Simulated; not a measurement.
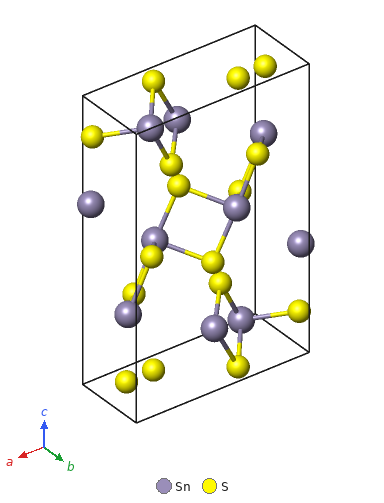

The figure gives a ball-and-stick picture of the atoms, viewed from a general direction. The lines enclose the conventional unit cell; boundary atoms appear with their images.

Edges and angles: a = 9.12 Å, b = 3.76 Å, c = 14.47 Å, α = 90.00°, β = 90.00°, γ = 90.00°.

The composition is Sn$_{2}$S$_{3}$.

Question: Space group?

Answer: Pnma (No. 62), with Sn on 4c, Sn on 4c, S on 4c, S on 4c and S on 4c.

Question: Describe the connectivity.

Answer: The bonds build Sn2S3 chains along [010].

Starting structure: a structure listed in the Materials Project. Earlier steps of the study may have refined or changed the cell and positions. An electronic-structure calculation with the program was run on it.

Time and hardware: the run behind this took 3 min of wall time on one thread of Intel Xeon Platinum 8259CL (Skylake/Cascade Lake). Shared host; development build.
